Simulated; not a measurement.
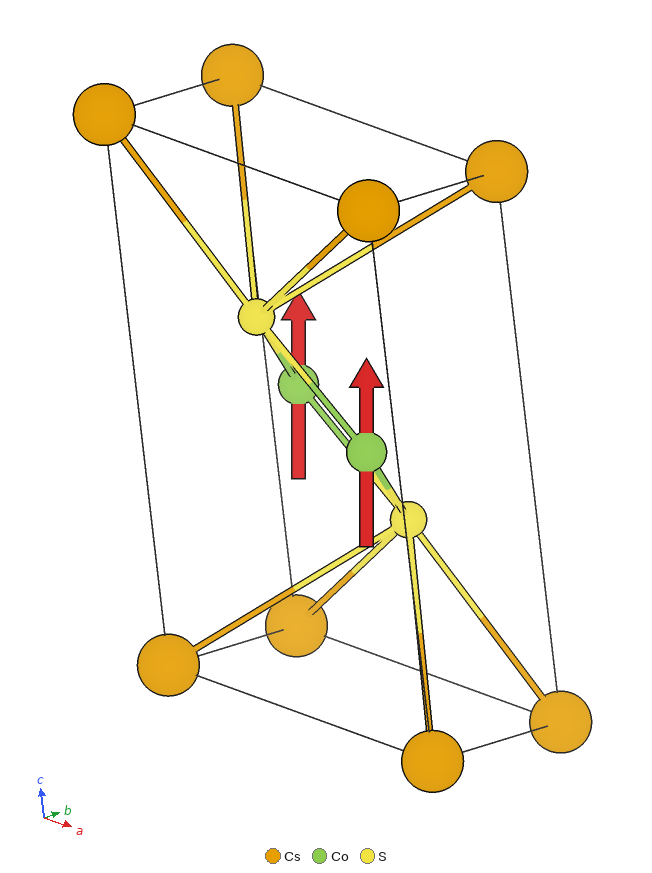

Ball-and-stick drawing of the structure, looking slightly off an axis. The cell (the run's own, in a reduced setting) is outlined; an atom on or near a face, edge or corner is repeated at each equivalent position. Arrows are the site magnetic moments above 0.25 μB (those induced on non-metal atoms are left out); longer means larger, and red and blue are up and down (without spin-orbit coupling the axis itself is arbitrary).

This is the state reached for CsCo2S2. Computational set-up: DFT PBE, scalar-relativistic, plane waves, PAW, a cutoff energy of 420 eV, k-points about 0.17 Å⁻¹ apart, Gaussian smearing of 0.1 eV, collinear spins.

How are the moments ordered?

Answer. Ferromagnetic (within this cell). Site moments: 2 Co +0.8 μB. The net spin moment of the whole cell is 1.8 μB.

Source of the structure: a structure listed in the Materials Project. Atoms and cell were optimised with the program, DFT PBE, scalar-relativistic, plane waves, PAW.

Time and hardware: the PBE cell relaxation behind this (5 atoms in its input) needed 4.7 min (wall time) on one thread of Intel Xeon 6975P-C (Granite Rapids), with a peak memory of 1.4 GiB. The host was shared with other jobs. The program was a development build.
